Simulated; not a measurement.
**AlSi₂₃Ge₂₄ (cell with a defect): density, localisation and related maps**

```cif
data_structure
_symmetry_space_group_name_H-M 'P 1'
_symmetry_Int_Tables_number 1
_cell_length_a 10.2259
_cell_length_b 10.2259
_cell_length_c 10.2259
_cell_angle_alpha 83.804
_cell_angle_beta 83.804
_cell_angle_gamma 83.804
_cell_volume 1051.81
loop_
_atom_site_label
_atom_site_type_symbol
_atom_site_fract_x
_atom_site_fract_y
_atom_site_fract_z
_atom_site_occupancy
Al1 Al 0.54203 0.37537 0.20870 1
Si1 Si 0.20933 0.04266 0.87600 1
Si2 Si 0.87459 0.20846 0.03974 1
Si3 Si 0.37307 0.70792 0.04179 1
Si4 Si 0.37513 0.20640 0.54125 1
Si5 Si 0.04126 0.87602 0.20862 1
Si6 Si 0.71019 0.54087 0.87506 1
Si7 Si 0.04268 0.37528 0.70792 1
Si8 Si 0.70753 0.04173 0.37686 1
Si9 Si 0.54195 0.87459 0.70935 1
Si10 Si 0.20840 0.54352 0.37420 1
Si11 Si 0.87548 0.70881 0.54215 1
Si12 Si 0.54457 0.70912 0.37651 1
Si13 Si 0.20627 0.37632 0.04228 1
Si14 Si 0.87579 0.54318 0.21124 1
Si15 Si 0.37561 0.03960 0.20965 1
Si16 Si 0.37560 0.54132 0.70828 1
Si17 Si 0.04161 0.20893 0.37466 1
Si18 Si 0.70799 0.87494 0.04226 1
Si19 Si 0.04160 0.70872 0.87572 1
Si20 Si 0.70984 0.37790 0.54246 1
Si21 Si 0.54299 0.20894 0.87293 1
Si22 Si 0.20906 0.87493 0.54206 1
Si23 Si 0.87539 0.04239 0.70826 1
Ge1 Ge 0.66807 0.50140 0.33474 1
Ge2 Ge 0.33393 0.16727 0.00060 1
Ge3 Ge 0.99753 0.33309 0.16566 1
Ge4 Ge 0.49899 0.83087 0.16643 1
Ge5 Ge 0.49976 0.33233 0.66420 1
Ge6 Ge 0.16597 0.99968 0.33288 1
Ge7 Ge 0.83296 0.66573 0.00111 1
Ge8 Ge 0.16635 0.49955 0.83263 1
Ge9 Ge 0.83240 0.16778 0.49962 1
Ge10 Ge 0.66622 0.99930 0.83302 1
Ge11 Ge 0.33445 0.66629 0.49907 1
Ge12 Ge 0.99982 0.83315 0.66649 1
Ge13 Ge 0.66709 0.83366 0.50116 1
Ge14 Ge 0.32878 0.50112 0.16523 1
Ge15 Ge 0.00032 0.66782 0.33376 1
Ge16 Ge 0.49857 0.16212 0.33445 1
Ge17 Ge 0.50015 0.66515 0.83362 1
Ge18 Ge 0.16695 0.33348 0.49848 1
Ge19 Ge 0.83182 0.00028 0.16682 1
Ge20 Ge 0.16585 0.83448 0.99934 1
Ge21 Ge 0.83449 0.50042 0.66699 1
Ge22 Ge 0.66778 0.33190 0.99545 1
Ge23 Ge 0.33267 0.99918 0.66781 1
Ge24 Ge 0.00115 0.16601 0.83252 1
```

The program warned that a starting moment wasn't kept; spin-polarised, but the moments vanished.

Method: DFT PBE, scalar-relativistic, plane waves, PAW.

Core electrons are frozen (PAW), and the valence fields are smoothed inside the atomic spheres.

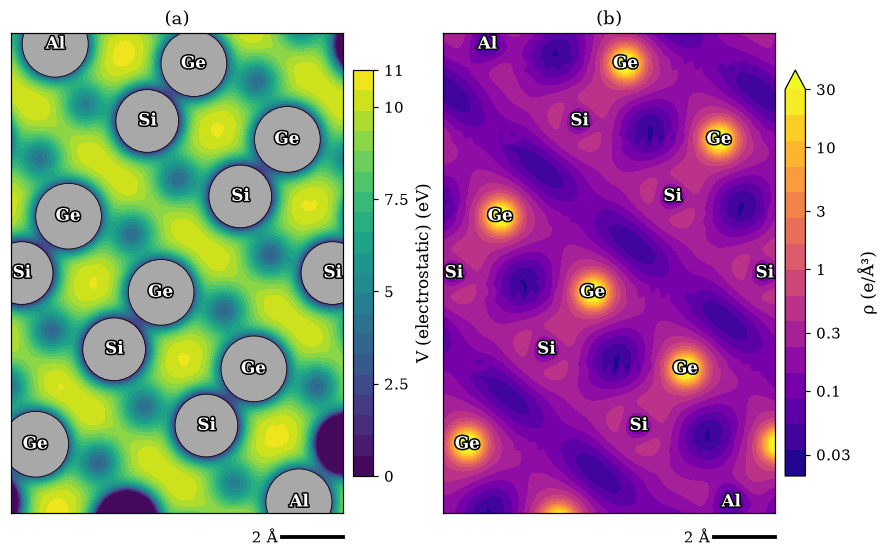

Figure 1. (a) electrostatic potential (local pseudopotential plus Hartree) felt by an electron; (b) valence pseudo-density on the (101̄) plane of the calculation cell. Grey discs cover the atomic cores in the potential map.

### Interpret the plot.

The plane passes through Al, Si and Ge nuclei. Si–Ge (2.43 Å): ρ is about 0.52 e/Å³ halfway. Between the atoms the lowest density in this plane is 0.02 e/Å³. Outside the cores the potential energy rises away from the atoms and is highest about 2.3 Å from the nearest atoms; its zero is arbitrary.

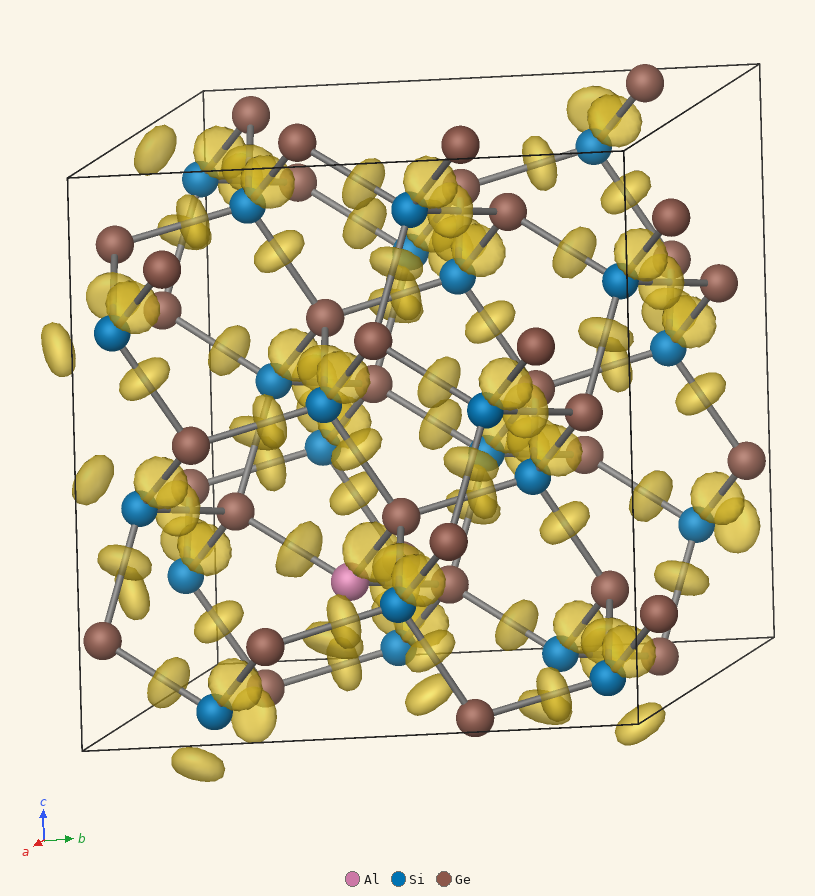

Figure 2. Isosurface of the electron localisation function at 0.85 (yellow), seen slightly off an axis. Only the valence region is drawn (cores and ρ < 0.01 e/Å³ removed). Sticks mark near contacts.

### Describe the localisation domains.

The ELF exceeds this value in four regions between bonded Al–Ge atoms (shared pairs) and 92 regions between bonded Ge–Si atoms (shared pairs), counted in one cell of 48 atoms. Regions shared between cells count once. Along the contacts the grid gives the following. Si–Ge (2.40 Å): the ELF peaks at about 0.90 between the atoms; a shared electron pair. Al–Ge (2.46 Å): the ELF peaks at about 0.95 between the atoms, as expected for a covalent bond.

A run of the PBE relaxation behind this (48 atoms in its input) took 9.3 min of wall time on 4 threads of Arm Neoverse N1, with a peak memory of 4.6 GiB. Launch command: `dft run input.yaml --threads 4 --pin off --max-ram 6144MiB --backend cpu --events-out ev --progress --plain --runs-dir out`. The host was shared, and the program was a development build.
